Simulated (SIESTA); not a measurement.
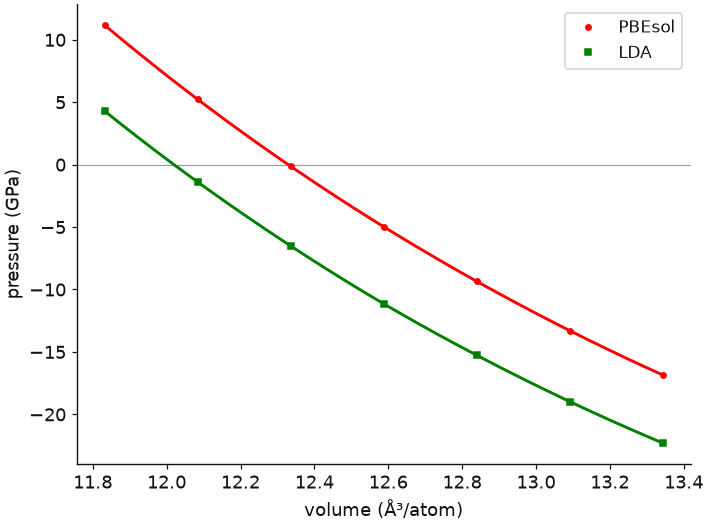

The picture above shows the pressure against volume, with one curve for each functional, for HfC (space group P6_3/mmc).

Method: DFT in numerical atomic orbitals with pseudopotentials, no spin polarisation; energies at scaled volumes of the given cell, shape and fractions fixed, counted from the fit's minimum, third-order Birch-Murnaghan fit (SIESTA 5.4.2). All runs: no spin polarisation.

```tsv
setting	value
k mesh	9×9×5
occupations	Fermi–Dirac
smearing width	0.05 eV
potentials	PseudoDojo 0.4 standard, converted to PSML, two zetas on semicore shells
```

Tabulate the plotted points.

PBEsol:
```tsv
volume (Å³/atom)	pressure (GPa)
11.83	11.16
12.08	5.22
12.34	-0.14
12.59	-4.98
12.84	-9.35
13.09	-13.30
13.34	-16.85
```

LDA:
```tsv
volume (Å³/atom)	pressure (GPa)
11.83	4.28
12.08	-1.40
12.34	-6.52
12.59	-11.15
12.84	-15.27
13.09	-18.98
13.34	-22.30
```

Caveats: mulliken charges of long orbitals; short basis over semicore shells; the atomic fractions, and in a volume scan the shape, are frozen while scaling, which makes layered, chain and framework solids too stiff.

Wall times with 4 atoms in the input: LDA single point (7 runs), 1.9 to 2.2 min each; PBEsol single point (7 runs), 2.1 to 2.7 min each; LDA equation of state, 14 min; PBEsol equation of state, 17 min. They ran on one thread of Arm Neoverse V2 or Intel Xeon Platinum 8375C (Ice Lake). Each time covers all that its run computed. The hosts were shared, so the times are rough.
